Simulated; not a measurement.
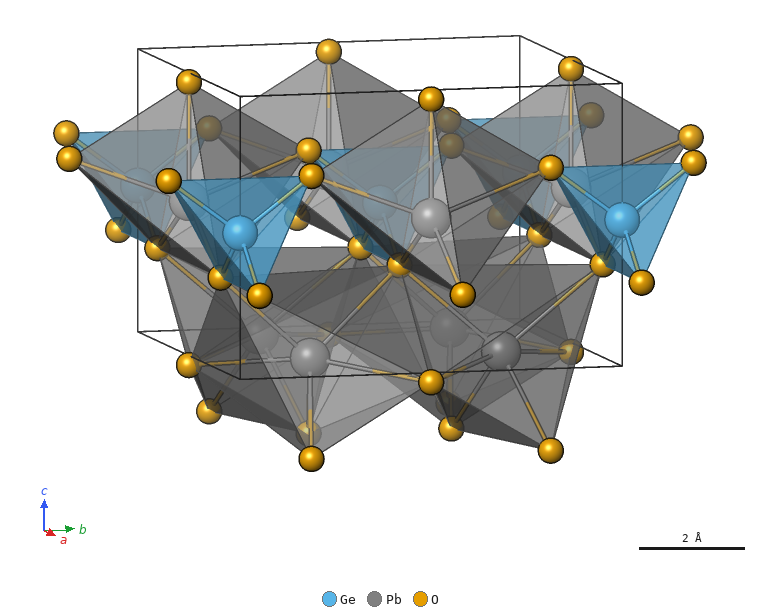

The structure as given in the input (polyhedral view of the cell 2 times as large as that of the calculation, set on its symmetry axes, seen slightly off an axis; polyhedra are completed across the faces of the cell). An atom can appear more than once, as a periodic image.

# GePb₃O₅: band-structure calculation (part 1 of 2)

System: GePb₃O₅ (Cmm2, 9 atoms in the cell).
Method: DFT, PBE, plane waves, PAW, no spin polarisation.

The structure derives from a Materials Project entry. The geometry comes from this level: r2scan-rvv10. Figures and captions count atoms from 1; the log counts them from 0 in places.

The input
```yaml
crystal:
  lattice:
    - [3.7147720003, -3.7766670356, 0.0]
    - [3.7147720003, 3.7766670356, 0.0]
    - [0.0, 0.0, 5.4390517794]
  atoms:
    - { symbol: Ge, position: [0.0, 0.0, 0.4828073526] }
    - { symbol: Pb, position: [0.5, 0.5, 0.4530311273] }
    - { symbol: Pb, position: [0.5, 0.0, 0.9779494263] }
    - { symbol: Pb, position: [0.0, 0.5, 0.9779494263] }
    - { symbol: O, position: [0.8131419129, 0.1868580871, 0.2899001119] }
    - { symbol: O, position: [0.8089545152, 0.8089545152, 0.6723773217] }
    - { symbol: O, position: [0.1910454848, 0.1910454848, 0.6723773217] }
    - { symbol: O, position: [0.1868580871, 0.8131419129, 0.2899001119] }
    - { symbol: O, position: [0.5, 0.5, 0.0336268006] }
kpoints:
  mp_grid: { grid: [6, 6, 6] }
  band_path:
    path:
      - [[0.0, 0.0, 0.0], [0.5, -0.5, 0.0], [0.5081272511005, -0.4918727488995, 0.0]]
      - [[0.4918727488995, 0.4918727488995, 0.0], [0.0, 0.0, 0.0], [0.0, 0.0, -0.5], [0.4918727488995, 0.4918727488995, -0.5]]
      - [[0.5081272511005, -0.4918727488995, -0.5], [0.5, -0.5, -0.5], [0.5, -0.5, 0.0]]
      - [[0.0, 0.0, 0.0], [0.5, -2.702599303673e-17, 0.0], [0.5, -2.702599303673e-17, -0.5], [0.0, 0.0, -0.5], [0.5, -0.5, -0.5]]
    npoints: 10
hamiltonian:
  xc: pbe
scf:
  occupations: { method: fermi_dirac, width: 0.02 }
  n_extra_bands: 6
output:
  forces: true
  stress: true
  eigenvalues: true
  write_density: true
  write_potential: true
  elf: true
  volumetric_format: npy
```

Run on 4 threads of Intel Xeon @ 2.50GHz (Skylake/Cascade Lake), 189 GiB of memory available, shared host.

Launched with:
```bash
dft run input.yaml --threads 4 --pin off --max-ram 6451MiB --backend cpu --events-out ev --progress --plain --runs-dir out
```

The program's output
```
scf.n_extra_bands = 6 over 43 filled bands (N_el = 86.0): the run solves 49 bands
Engine: dft, x86_64-unknown-linux-gnu
Pseudopotentials: kind: paw
Pseudopotential: Ge, paw, valence charge 14, recommended cutoff 420 eV (normal), Ge.paw
Pseudopotential: Pb, paw, valence charge 14, recommended cutoff 420 eV (normal), Pb.paw
Pseudopotential: O, paw, valence charge 6, recommended cutoff 420 eV (normal), O.paw
Functional definition: PBE
  parameter kappa = 0.804
  parameter beta = 0.06672455060314922
  exchange = pbe_x(kappa = kappa, mu = beta*pi^2/3)
  correlation = pbe_c(beta = beta)
Crystal: 9 atoms, lattice volume = 152.614 Å³
Basis set: ecut = 420 eV, 2975 PW (Γ), exchange–correlation on 72×72×80 points (8 copies of the dense FFT grid, shifted against one another)
Bands: 49, of which v1, the nominal top of the filled ones, is band 43 counted from 1 (42 counted from 0)
Symmetry: 4 space group operations
Space group: Cmm2 (ITA 35), of the structure as read, at distance tolerance 5.3e-5 Å
k-points: 52 of 216 (time reversal used)
Non-local potential: Ge, projectors of the file, l = 0: 2, l = 1: 2, l = 2: 3, l = 3: 1
Non-local potential: Pb, projectors of the file, l = 0: 2, l = 1: 2, l = 2: 2, l = 3: 2
Non-local potential: O, projectors of the file, l = 0: 2, l = 1: 2, l = 2: 1
PAW form: soft (Blöchl's): semilocal exchange-correlation on the pseudo side does not see the compensation charge
PAW one-centre angular grid: Ge, 590 points (default); XC on 64 Gauss nodes
PAW one-centre angular grid: Pb, 590 points (default); XC on 64 Gauss nodes
PAW one-centre angular grid: O, 110 points (default); XC on 64 Gauss nodes
Initial density: superposition of atomic densities (neutral atoms: chi_scale 0, normalization atom), corrected by the library's trained network
Initial wavefunctions: pseudopotential atomic-orbital guess
Functional: x = pbe(κ = 0.804, μ = 0.2195149727645171), c = pbe(β = 0.06672455060314922)
SCF iter   1: F=—  HF=-42849.967091 eV  |F-HF|=—  |Δ(HF+E_count)|=         —  Δρ=3.48e-3  dr2=2.25e-2  ethr=1.77e-3  ⟨swp⟩=7.1  Hψ=10077  notcnv=0
preconditioner: auto → Resta (q_TF=auto, 2.480 Å⁻¹)  ε∞=4.1  [insulator: Δε(μ)=1.713 eV  Ē_g=15.707 eV  σ=0.020 eV  W_gap=1.00  n_scr=32 (ndim 8)  ℏωp=27.9 eV  f_vac=0.043  D(μ)=0.00/eV (n_scr^D=0)  ε∞_Penn≈4.1]
SCF iter   2: F=—  HF=-42849.967661 eV  |F-HF|=—  |Δ(HF+E_count)|=   5.69e-4  Δρ=2.30e-3  dr2=5.66e-3  ethr=2.62e-5  ⟨swp⟩=2.9  Hψ=5683  notcnv=0  defer=93
SCF iter   3: F=—  HF=-42849.967097 eV  |F-HF|=—  |Δ(HF+E_count)|=   5.63e-4  Δρ=7.90e-4  dr2=1.04e-3  ethr=6.58e-6  ⟨swp⟩=2.0  Hψ=4418  notcnv=0  defer=93
SCF iter   4: F=—  HF=-42849.967407 eV  |F-HF|=—  |Δ(HF+E_count)|=   3.09e-4  Δρ=5.91e-4  dr2=4.94e-4  ethr=1.21e-6  ⟨swp⟩=2.0  Hψ=3359  notcnv=0  defer=93
SCF iter   5: F=—  HF=-42849.967348 eV  |F-HF|=—  |Δ(HF+E_count)|=   5.84e-5  Δρ=1.13e-4  dr2=2.04e-5  ethr=5.75e-7  ⟨swp⟩=2.0  Hψ=4223  notcnv=0  defer=93
SCF iter   6: F=—  HF=-42849.967390 eV  |F-HF|=—  |Δ(HF+E_count)|=   4.17e-5  Δρ=3.67e-5  dr2=2.44e-6  ethr=2.38e-8  ⟨swp⟩=2.0  Hψ=4692  notcnv=0  defer=93
SCF iter   7: F=—  HF=-42849.967391 eV  |F-HF|=—  |Δ(HF+E_count)|=   1.05e-6  Δρ=1.77e-5  dr2=5.16e-7  ethr=2.84e-9  ⟨swp⟩=2.0  Hψ=4691  notcnv=0  defer=93
SCF iter   8: F=—  HF=-42849.967391 eV  |F-HF|=—  |Δ(HF+E_count)|=   7.95e-8  Δρ=9.98e-6  dr2=2.03e-7  ethr=6.00e-10  ⟨swp⟩=2.0  Hψ=4639  notcnv=0  defer=93
SCF iter   9: F=—  HF=-42849.967391 eV  |F-HF|=—  |Δ(HF+E_count)|=   1.21e-7  Δρ=8.77e-6  dr2=1.13e-7  ethr=1.16e-10  ⟨swp⟩=15.0  Hψ=19651  notcnv=0
SCF iter  10: F=-42849.967391 eV  HF=-42849.967391 eV  |F-HF|=4.37e-9  |Δ(HF+E_count)|=   1.13e-8  Δρ=1.49e-6  dr2=3.26e-9  ethr=1.16e-10  ⟨swp⟩=9.2  Hψ=17055  notcnv=0
SCF 1 converged in 10 iterations: F = -42849.967391 eV  dr2 = 3.26e-9
  greatest PAW one-centre occupation: 0.999 electrons in one spin orbital (limit 2), on the Ge atom at site 0 (counted from 0), in its partial waves of l = 2
```

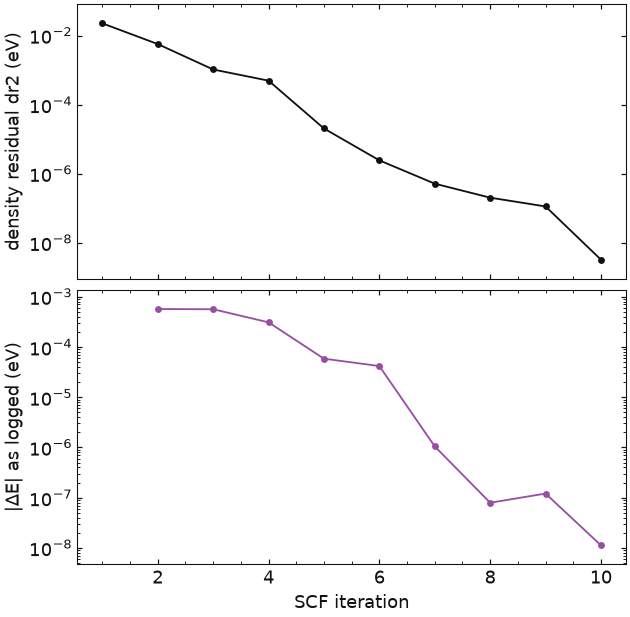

Convergence of the self-consistent field: density residual dr2 and size of the energy change against the SCF iteration. The residual falls at every step.

```
NSCF: frozen V_eff on 114 k-points
SCF converged after 10 iterations
Free energy (F): -42849.967391 eV
Harris-Foulkes:  -42849.967391 eV  (|F-HF|=4.37e-9)
Internal energy: -42849.967391 eV  (E = F + TS)
E sigma→0 (E₀):  -42849.967391 eV
Fermi energy:    9.304144 eV
--- Per-component energies (eV) ---
  E_band       = -298.222865
  E_kinetic    = 1847.930278
  E_local      = -7542.657873  (includes V_loc(G=0)·N_el)
  E_nonlocal   = 1716.567062
  E_hartree    = 3051.195525
  E_xc         = -1109.588900
  E_vxc        = -935.573766  (∫ρ·V_xc dr)
  E_paw        = -34021.963346  (= ΣΔE_a)
  E_vpaw       = -1486.892186  (= ΣTr[D̂ρ^β])
  E_aug_tail   = 0.012396  (compensation charges beyond the density's cutoff)
  E_ewald      = -6791.462533
  E_smearing   = -0.000000  (= −TS)
  E_closure    = 0.000000  (closes the sum)
  Σ components = -42849.967391   (vs F -42849.967391, Δ=0.00e0)
--- Forces (eV/Å), atoms counted from 1 ---
  atom   1  Ge     0.00000000     0.00000000    -0.00951673
  atom   2  Pb     0.00000000     0.00000000     0.18446978
  atom   3  Pb     0.00000000     0.00000000    -0.00136731
  atom   4  Pb     0.00000000     0.00000000    -0.00136731
  atom   5  O      0.00000000     0.33487219    -0.25365783
  atom   6  O     -0.38890004     0.00000000     0.26406033
  atom   7  O      0.38890004     0.00000000     0.26406033
  atom   8  O      0.00000000    -0.33487219    -0.25365783
  atom   9  O      0.00000000     0.00000000    -0.19302530
  max |Σ_I F_I| component: 1.85e-6 eV/Å
--- Stress (GPa, compression-positive) ---
        4.902443       0.000000       0.000000
        0.000000       5.020710       0.000000
        0.000000       0.000000       5.287568
  P = ⅓ Tr σ = 5.0702 GPa (50.702 kbar)
--- Band table (eV; the first three rows and the last of 52) ---
  k-point 0: bands = ["-15.7471", "-15.7470", "-15.7428", "-15.4833", "-15.4658", "-10.6291", "-9.1856", "-9.1479", "-9.1140", "-8.6484", "-7.6501", "-7.5858", "-7.5802", "-7.5706", "-7.5622", "-7.4594", "-7.4503", "-7.4201", "-7.3993", "-7.3766", "-7.3689", "-7.2538", "-7.2293", "-7.2133", "-6.3996", "-0.2213", "1.3617", "1.5392", "3.1567", "3.5770", "3.6787", "3.7468", "5.4469", "5.4780", "5.5396", "5.5450", "5.5650", "5.6418", "6.3280", "6.4205", "6.6885", "7.0945", "7.4685", "11.1106", "11.2375", "11.4480", "14.0200", "14.0748", "14.0998"]
  k-point 1: bands = ["-15.7470", "-15.7470", "-15.7429", "-15.4833", "-15.4658", "-10.6097", "-9.2090", "-9.1520", "-9.1174", "-8.6216", "-7.6501", "-7.5985", "-7.5762", "-7.5674", "-7.5591", "-7.4590", "-7.4502", "-7.4185", "-7.4114", "-7.3799", "-7.3733", "-7.2591", "-7.2139", "-7.2113", "-6.4191", "-0.1399", "1.2453", "1.5805", "2.8845", "3.5177", "3.6685", "3.8121", "5.2589", "5.2905", "5.3031", "5.7158", "5.8327", "5.9352", "6.3916", "6.5518", "6.7080", "7.3507", "7.6017", "11.0949", "11.2024", "11.5528", "13.8267", "13.8307", "14.0415"]
  k-point 2: bands = ["-15.7470", "-15.7469", "-15.7431", "-15.4833", "-15.4657", "-10.5687", "-9.2572", "-9.1600", "-9.1241", "-8.5672", "-7.6519", "-7.6221", "-7.5681", "-7.5583", "-7.5512", "-7.4582", "-7.4502", "-7.4356", "-7.4186", "-7.3872", "-7.3775", "-7.2754", "-7.2055", "-7.1860", "-6.4585", "0.0291", "1.0872", "1.6708", "2.4194", "3.3978", "3.5153", "3.9468", "4.8267", "5.2744", "5.3688", "5.9201", "5.9216", "6.0222", "6.5838", "6.8369", "7.0125", "7.7253", "7.9633", "10.8607", "11.4630", "11.8691", "13.2436", "13.3068", "13.3459"]
  k-point 51: bands = ["-15.7476", "-15.7476", "-15.7433", "-15.4830", "-15.4656", "-10.5709", "-9.1769", "-9.1310", "-9.0930", "-8.2032", "-7.6438", "-7.6220", "-7.5817", "-7.5604", "-7.5484", "-7.5473", "-7.5107", "-7.4372", "-7.4350", "-7.4258", "-7.3581", "-7.2870", "-7.2242", "-7.2135", "-6.8056", "0.4731", "0.5369", "0.6758", "1.0138", "4.7370", "4.7466", "4.9302", "5.3775", "5.3838", "5.3849", "5.8597", "5.9399", "6.1061", "6.1538", "6.1818", "7.8719", "7.9730", "8.2618", "10.1469", "11.3716", "11.5620", "11.7496", "13.8958", "13.9807"]
```

Run time: the PBE band structure behind this (9 atoms in its input) took 45 s (wall time) on 4 threads of Intel Xeon at 2.5 GHz (Skylake/Cascade Lake). The machine was shared, so the time is rough. The program was a development build.
